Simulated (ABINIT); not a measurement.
## Run report: InP, dielectric calculation (part 2 of 3)

Continued. System: InP (P6₃mc, 4 atoms in the cell). Method: Kohn-Sham DFT of a periodic cell, PBE, PseudoDojo NC SR PBE v0.4.1 standard, no spin polarisation (ABINIT 10.8.3); cutoff 952.4 eV, 4×4×4 k-mesh, fixed occupations. The structure derives from a Materials Project entry. The settings are looser than a standard set-up, so the numbers are not reference values.

Geometry of the input (Å; fractional positions):
```
4.1681  0.0000  0.0000
-2.0841  3.6097  0.0000
0.0000  0.0000  6.8400
In 0.3333  0.6667  0.0002
In 0.6667  0.3333  0.5002
P  0.3333  0.6667  0.3748
P  0.6667  0.3333  0.8748
```

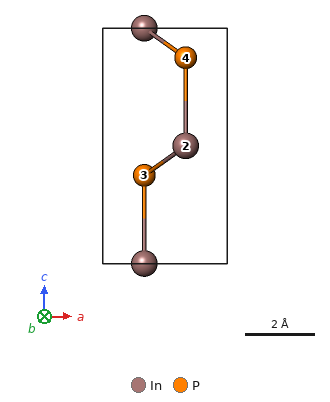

Figure 1. The structure as given in the input (ball-and-stick view of the cell of the calculation, along the b axis; atoms are numbered from 1 in the order of the input). An atom can appear more than once, as a periodic image.

## What the program printed, continued
```
 Mean square residual over all n,k,spin=   60.877E-17; max=  50.613E-15
 reduced coordinates (array xred) for    4 atoms
       0.333333333333      0.666666666667      0.000196250000
       0.666666666667      0.333333333333      0.500196250000
       0.333333333333      0.666666666667      0.374804750000
       0.666666666667      0.333333333333      0.874804750000
 rms dE/dt=  2.1754E-03; max dE/dt=  3.7667E-03; dE/dt below (all hartree)
    1      -0.000000000000     -0.000000000000     -0.003769045290
    2       0.000000000000     -0.000000000000     -0.003769045290
    3      -0.000000000000      0.000000000000      0.003766708225
    4       0.000000000000      0.000000000000      0.003766708225

 cartesian coordinates (angstrom) at end:
    1      0.00000000003333     2.40645980768041     0.00134234805124
    2      2.08405532666667     1.20322990384020     3.42133738305124
    3      0.00000000003333     2.40645980768041     2.56366076818883
    4      2.08405532666667     1.20322990384020     5.98365580318883

 cartesian forces (hartree/bohr) at end:
    1      0.00000000000000     0.00000000000000     0.00029150254487
    2     -0.00000000000000     0.00000000000000     0.00029150254487
    3      0.00000000000000    -0.00000000000000    -0.00029150254487
    4     -0.00000000000000    -0.00000000000000    -0.00029150254487
 frms,max,avg= 1.6829907E-04 2.9150254E-04   0.000E+00  0.000E+00  9.040E-08 h/b

 cartesian forces (eV/Angstrom) at end:
    1      0.00000000000000     0.00000000000000     0.01498966354203
    2     -0.00000000000000     0.00000000000000     0.01498966354203
    3      0.00000000000000    -0.00000000000000    -0.01498966354203
    4     -0.00000000000000    -0.00000000000000    -0.01498966354203
 frms,max,avg= 8.6542863E-03 1.4989664E-02   0.000E+00  0.000E+00  4.649E-06 e/A
 length scales=  7.876587597216  7.876587597027 12.925707936229 bohr
              =  4.168110653300  4.168110653200  6.839990070000 angstroms
 Fermi (or HOMO) energy (hartree) =   0.15682   Average Vxc (hartree)=  -0.34183
 Eigenvalues (hartree) for nkpt=   8  k points:
 kpt#   1, nband= 18, wtk=  0.03125, kpt=  0.0000  0.0000  0.1250 (reduced coord)
  -0.36939   -0.36575   -0.36527   -0.36527   -0.36456   -0.36456   -0.36101   -0.36101
  -0.35995   -0.35995   -0.25977   -0.20430   -0.04344    0.12277    0.12277    0.13186
   0.15682    0.15682
 prteigrs : prtvol=0 or 1, do not print more k-points.

--- !EnergyTerms
iteration_state     : {dtset: 1, }
comment             : Components of total free energy in Hartree
kinetic             :  8.88405375066450E+01
hartree             :  3.72770178203069E+01
xc                  : -4.42155036830333E+01
Ewald energy        : -8.89734515416815E+01
psp_core            :  3.46125671174826E+00
local_psp           : -1.15508697039740E+02
non_local_psp       : -2.76652891163359E+01
total_energy        : -1.46784129342091E+02
total_energy_eV     : -3.99419963830766E+03
band_energy         : -7.42362296389865E+00
...

 Cartesian components of stress tensor (hartree/bohr^3)
  sigma(1 1)= -7.40044248E-05  sigma(3 2)=  0.00000000E+00
  sigma(2 2)= -7.40044248E-05  sigma(3 1)=  0.00000000E+00
  sigma(3 3)= -5.52717320E-05  sigma(2 1)= -6.80102757E-14

-Cartesian components of stress tensor (GPa)         [Pressure=  1.9936E+00 GPa]
- sigma(1 1)= -2.17728535E+00  sigma(3 2)=  0.00000000E+00
- sigma(2 2)= -2.17728535E+00  sigma(3 1)=  0.00000000E+00
- sigma(3 3)= -1.62615050E+00  sigma(2 1)= -2.00093139E-09

================================================================================
== DATASET  2 ==================================================================

--- !DatasetInfo
iteration_state: {dtset: 2, }
dimensions: {natom: 4, nkpt: 32, mband: 18, nsppol: 1, nspinor: 1, nspden: 1, mpw: 6892, }
cutoff_energies: {ecut:  35.0, pawecutdg:  -1.0, }
electrons: {nelect:   3.60000000E+01, charge:   0.00000000E+00, occopt:   1.00000000E+00, tsmear:   1.00000000E-02, }
meta: {optdriver: 1, rfelfd: 2, }
...

 mkfilename : getwfk/=0, take file _WFK from output of DATASET   1.

 Exchange-correlation functional for the present dataset will be:
  GGA: Perdew-Burke-Ernzerhof functional - ixc=11
  J.P.Perdew, K.Burke, M.Ernzerhof, PRL 77, 3865 (1996)

 Real(R)+Recip(G) space primitive vectors, cartesian coordinates (Bohr,Bohr^-1):
 R(1)=  7.8765876  0.0000000  0.0000000  G(1)=  0.1269585  0.0732995  0.0000000
 R(2)= -3.9382938  6.8213250  0.0000000  G(2)=  0.0000000  0.1465991  0.0000000
 R(3)=  0.0000000  0.0000000 12.9257079  G(3)=  0.0000000  0.0000000  0.0773652
 Unit cell volume ucvol=  6.9448231E+02 bohr^3
 Angles (23,13,12)=  9.00000000E+01  9.00000000E+01  1.20000000E+02 degrees
 setup1 : take into account q-point for computing boxcut.

 getcut: wavevector=  0.0000  0.0000  0.0000  ngfft=  45  45  72
         ecut(hartree)=     35.000   => boxcut(ratio)=   2.09160
--------------------------------------------------------------------------------

 ==>  initialize data related to q vector <==

 The list of irreducible perturbations for this q vector is:
    1)    idir= 1    ipert=   5
    2)    idir= 2    ipert=   5
    3)    idir= 3    ipert=   5

================================================================================

--------------------------------------------------------------------------------
 Perturbation wavevector (in red.coord.)   0.000000  0.000000  0.000000
 Perturbation : derivative vs k along direction   1
 The set of symmetries contains only one element for this perturbation.
 symkpt : not enough symmetry to change the number of k points.

--------------------------------------------------------------------------------

--------------------------------------------------------------------------------

 Initialisation of the first-order wave-functions :
  ireadwf=   0

--- !BeginCycle
iteration_state: {dtset: 2, }
solver: {iscf: -3, nstep: 80, nline: 4, wfoptalg: 0, }
tolerances: {tolwfr: 1.00E-18, }
...

     iter   2DEtotal(Ha)        deltaE(Ha) residm    vres2
-ETOT  1  -58.972346032372     -5.897E+01 8.026E-01 0.000E+00
 ETOT  2  -59.399370395839     -4.270E-01 4.386E-01 0.000E+00
 ETOT  3  -59.439307514230     -3.994E-02 6.039E-02 0.000E+00
 ETOT  4  -59.447112013353     -7.804E-03 2.750E-02 0.000E+00
 ETOT  5  -59.449067980347     -1.956E-03 4.427E-03 0.000E+00
 ETOT  6  -59.449602918565     -5.349E-04 2.279E-03 0.000E+00
 ETOT  7  -59.449754572690     -1.517E-04 3.675E-04 0.000E+00
 ETOT  8  -59.449798163282     -4.359E-05 1.962E-04 0.000E+00
 ETOT  9  -59.449810791473     -1.263E-05 3.161E-05 0.000E+00
 ETOT 10  -59.449814464179     -3.673E-06 1.712E-05 0.000E+00
 ETOT 11  -59.449815535960     -1.072E-06 2.750E-06 0.000E+00
 ETOT 12  -59.449815849402     -3.134E-07 1.505E-06 0.000E+00
 ETOT 13  -59.449815941274     -9.187E-08 2.403E-07 0.000E+00
 ETOT 14  -59.449815968248     -2.697E-08 1.331E-07 0.000E+00
 ETOT 15  -59.449815976182     -7.934E-09 2.103E-08 0.000E+00
 ETOT 16  -59.449815978520     -2.338E-09 1.186E-08 0.000E+00
 ETOT 17  -59.449815979209     -6.897E-10 1.844E-09 0.000E+00
 ETOT 18  -59.449815979413     -2.041E-10 1.064E-09 0.000E+00
 ETOT 19  -59.449815979474     -6.031E-11 1.622E-10 0.000E+00
 ETOT 20  -59.449815979491     -1.776E-11 9.623E-11 0.000E+00
 ETOT 21  -59.449815979497     -5.635E-12 1.434E-11 0.000E+00
 ETOT 22  -59.449815979499     -1.464E-12 8.778E-12 0.000E+00
 ETOT 23  -59.449815979499     -4.690E-13 1.278E-12 0.000E+00
 ETOT 24  -59.449815979499     -1.492E-13 8.066E-13 0.000E+00
 ETOT 25  -59.449815979499      7.105E-15 1.150E-13 0.000E+00
 ETOT 26  -59.449815979499      2.842E-14 7.435E-14 0.000E+00
 ETOT 27  -59.449815979499     -1.492E-13 1.046E-14 0.000E+00
 ETOT 28  -59.449815979499     -4.974E-14 6.713E-15 0.000E+00
 ETOT 29  -59.449815979499     -4.263E-14 9.612E-16 0.000E+00
 ETOT 30  -59.449815979499      1.847E-13 5.545E-16 0.000E+00
 ETOT 31  -59.449815979499      3.553E-14 9.100E-17 0.000E+00
 ETOT 32  -59.449815979499     -7.105E-14 4.982E-17 0.000E+00
 ETOT 33  -59.449815979499     -9.237E-14 8.436E-18 0.000E+00
 ETOT 34  -59.449815979499      0.000E+00 4.638E-18 0.000E+00
 ETOT 35  -59.449815979499      1.563E-13 9.971E-19 0.000E+00

 At SCF step   35   max residual=  9.97E-19 < tolwfr=  1.00E-18 =>converged.
================================================================================

 ----iterations are completed or convergence reached----

 Mean square residual over all n,k,spin=   59.521E-20; max=  99.710E-20
 dfpt_looppert : ek2=    6.1087838035E+01
          f-sum rule ratio=    1.0571364625E+00
 Expectation of eigenvalue derivatives (hartree) for nkpt=  32  k points:
  (in case of degenerate eigenvalues, averaged derivative)
 kpt#   1, nband= 18, wtk=  0.03125, kpt=  0.0000  0.0000  0.1250 (reduced coord)
   0.00000   -0.00000   -0.00000   -0.00000   -0.00000   -0.00000   -0.00000   -0.00000
   0.00000    0.00000   -0.00000    0.00000   -0.00000    0.00000    0.00000    0.00000
   0.00000    0.00000
 prteigrs : prtvol=0 or 1, do not print more k-points.

 2DEtotal=   -0.5944981598E+02 Ha. Also 2DEtotal=   -0.161771190487E+04 eV
    (  non-var. 2DEtotal :   -5.9449815976E+01 Ha)

--------------------------------------------------------------------------------
 Perturbation wavevector (in red.coord.)   0.000000  0.000000  0.000000
 Perturbation : derivative vs k along direction   2
 The set of symmetries contains only one element for this perturbation.
 symkpt : not enough symmetry to change the number of k points.

--------------------------------------------------------------------------------

--------------------------------------------------------------------------------

 Initialisation of the first-order wave-functions :
  ireadwf=   0

--- !BeginCycle
iteration_state: {dtset: 2, }
solver: {iscf: -3, nstep: 80, nline: 4, wfoptalg: 0, }
tolerances: {tolwfr: 1.00E-18, }
...

     iter   2DEtotal(Ha)        deltaE(Ha) residm    vres2
-ETOT  1  -58.983289296856     -5.898E+01 8.826E-01 0.000E+00
 ETOT  2  -59.400630559571     -4.173E-01 4.671E-01 0.000E+00
 ETOT  3  -59.439311705496     -3.868E-02 6.746E-02 0.000E+00
 ETOT  4  -59.447051109116     -7.739E-03 2.897E-02 0.000E+00
 ETOT  5  -59.449037122147     -1.986E-03 4.968E-03 0.000E+00
 ETOT  6  -59.449591267690     -5.541E-04 2.394E-03 0.000E+00
 ETOT  7  -59.449750588217     -1.593E-04 4.124E-04 0.000E+00
 ETOT  8  -59.449796871311     -4.628E-05 2.061E-04 0.000E+00
 ETOT  9  -59.449810376689     -1.351E-05 3.543E-05 0.000E+00
 ETOT 10  -59.449814326130     -3.949E-06 1.798E-05 0.000E+00
 ETOT 11  -59.449815482915     -1.157E-06 3.076E-06 0.000E+00
 ETOT 12  -59.449815822175     -3.393E-07 1.582E-06 0.000E+00
 ETOT 13  -59.449815921801     -9.963E-08 2.683E-07 0.000E+00
 ETOT 14  -59.449815951095     -2.929E-08 1.402E-07 0.000E+00
 ETOT 15  -59.449815959720     -8.625E-09 2.346E-08 0.000E+00
 ETOT 16  -59.449815962263     -2.543E-09 1.253E-08 0.000E+00
 ETOT 17  -59.449815963014     -7.510E-10 2.057E-09 0.000E+00
 ETOT 18  -59.449815963236     -2.221E-10 1.129E-09 0.000E+00
 ETOT 19  -59.449815963301     -6.568E-11 1.812E-10 0.000E+00
 ETOT 20  -59.449815963321     -1.967E-11 1.027E-10 0.000E+00
 ETOT 21  -59.449815963327     -5.826E-12 1.609E-11 0.000E+00
 ETOT 22  -59.449815963329     -1.670E-12 9.420E-12 0.000E+00
 ETOT 23  -59.449815963329     -6.040E-13 1.442E-12 0.000E+00
 ETOT 24  -59.449815963329      0.000E+00 8.680E-13 0.000E+00
 ETOT 25  -59.449815963329     -1.279E-13 1.307E-13 0.000E+00
 ETOT 26  -59.449815963329     -6.395E-14 7.846E-14 0.000E+00
 ETOT 27  -59.449815963329     -1.208E-13 1.199E-14 0.000E+00
 ETOT 28  -59.449815963329      3.411E-13 6.459E-15 0.000E+00
 ETOT 29  -59.449815963329     -2.416E-13 1.135E-15 0.000E+00
 ETOT 30  -59.449815963329      0.000E+00 5.795E-16 0.000E+00
 ETOT 31  -59.449815963329      1.705E-13 1.052E-16 0.000E+00
 ETOT 32  -59.449815963329     -1.776E-13 5.401E-17 0.000E+00
 ETOT 33  -59.449815963329      2.203E-13 9.751E-18 0.000E+00
 ETOT 34  -59.449815963329     -1.066E-13 5.028E-18 0.000E+00
 ETOT 35  -59.449815963329      7.105E-14 9.940E-19 0.000E+00

 At SCF step   35   max residual=  9.94E-19 < tolwfr=  1.00E-18 =>converged.
================================================================================

 ----iterations are completed or convergence reached----

 Mean square residual over all n,k,spin=   59.260E-20; max=  99.399E-20
 dfpt_looppert : ek2=    6.1087838036E+01
          f-sum rule ratio=    1.0571364618E+00
 Expectation of eigenvalue derivatives (hartree) for nkpt=  32  k points:
  (in case of degenerate eigenvalues, averaged derivative)
 kpt#   1, nband= 18, wtk=  0.03125, kpt=  0.0000  0.0000  0.1250 (reduced coord)
   0.00000   -0.00000    0.00000    0.00000   -0.00000   -0.00000   -0.00000   -0.00000
   0.00000    0.00000    0.00000    0.00000   -0.00000   -0.00000   -0.00000    0.00000
   0.00000    0.00000
 prteigrs : prtvol=0 or 1, do not print more k-points.

 2DEtotal=   -0.5944981596E+02 Ha. Also 2DEtotal=   -0.161771190443E+04 eV
    (  non-var. 2DEtotal :   -5.9449815960E+01 Ha)

--------------------------------------------------------------------------------
 Perturbation wavevector (in red.coord.)   0.000000  0.000000  0.000000
 Perturbation : derivative vs k along direction   3
 The set of symmetries contains only one element for this perturbation.
 symkpt : not enough symmetry to change the number of k points.

--------------------------------------------------------------------------------

--------------------------------------------------------------------------------

 Initialisation of the first-order wave-functions :
  ireadwf=   0

--- !BeginCycle
iteration_state: {dtset: 2, }
solver: {iscf: -3, nstep: 80, nline: 4, wfoptalg: 0, }
tolerances: {tolwfr: 1.00E-18, }
...

     iter   2DEtotal(Ha)        deltaE(Ha) residm    vres2
-ETOT  1  -15.953936828366     -1.595E+01 8.794E-02 0.000E+00
 ETOT  2  -16.017368721536     -6.343E-02 1.302E-02 0.000E+00
 ETOT  3  -16.019581490595     -2.213E-03 2.823E-04 0.000E+00
 ETOT  4  -16.019730264245     -1.488E-04 1.973E-04 0.000E+00
 ETOT  5  -16.019743040160     -1.278E-05 5.006E-06 0.000E+00
 ETOT  6  -16.019744276032     -1.236E-06 3.565E-06 0.000E+00
 ETOT  7  -16.019744408226     -1.322E-07 9.218E-08 0.000E+00
 ETOT  8  -16.019744423431     -1.520E-08 6.558E-08 0.000E+00
 ETOT  9  -16.019744425291     -1.859E-09 1.695E-09 0.000E+00
 ETOT 10  -16.019744425527     -2.359E-10 1.220E-09 0.000E+00
 ETOT 11  -16.019744425557     -3.090E-11 3.125E-11 0.000E+00
 ETOT 12  -16.019744425562     -4.103E-12 2.288E-11 0.000E+00
 ETOT 13  -16.019744425562     -5.791E-13 5.815E-13 0.000E+00
 ETOT 14  -16.019744425562     -9.592E-14 4.314E-13 0.000E+00
 ETOT 15  -16.019744425562      1.421E-14 1.093E-14 0.000E+00
 ETOT 16  -16.019744425562      7.105E-15 8.168E-15 0.000E+00
 ETOT 17  -16.019744425562     -2.132E-14 2.072E-16 0.000E+00
 ETOT 18  -16.019744425562      1.421E-14 1.550E-16 0.000E+00
 ETOT 19  -16.019744425562     -1.066E-14 3.946E-18 0.000E+00
 ETOT 20  -16.019744425562      3.553E-15 2.947E-18 0.000E+00
 ETOT 21  -16.019744425562     -3.553E-15 9.955E-19 0.000E+00
```
